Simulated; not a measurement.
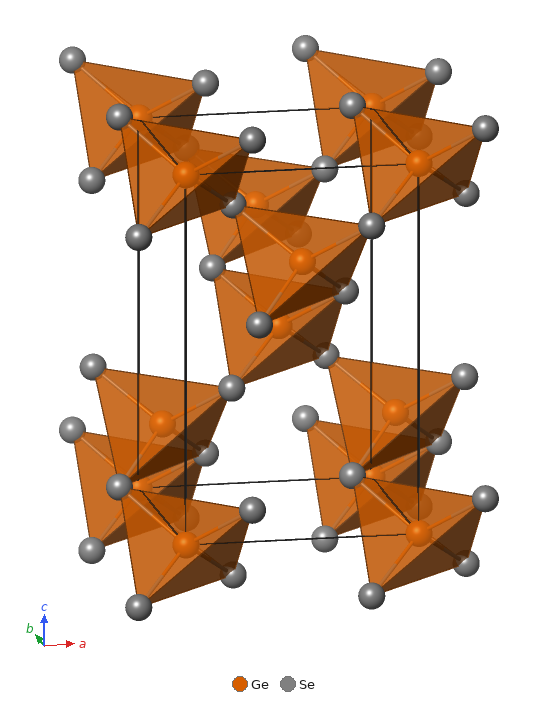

An orthographic polyhedral view of the structure, slightly off an axis. The edges of the conventional unit cell are marked. A few atoms beyond the faces are included.

The composition is GeSe2.

Question: What is Ge bonded to?

Answer: Each Ge has four Se in a distorted tetrahedral arrangement.

Question: What are the neighbours of Se?

Answer: Each Se has two Ge in a bent arrangement.

Question: How far does the bonding extend?

Answer: The bonds build a three-dimensional framework.

Question: Which coordination polyhedra are shown, and how do they join?

Answer: The polyhedra are GeSe4 tetrahedra; they share corners.

Origin of the cell: a structure listed in the Materials Project. It is drawn as it came out of a relaxation with the program, DFT PBE, scalar-relativistic, plane waves, PAW.

Timing: a run of the PBE cell relaxation behind this (6 atoms in its input) took 38 s of wall time on 4 threads of Arm Neoverse V1, with a peak memory of 0.67 GiB. The host was shared, and the program was a development build.
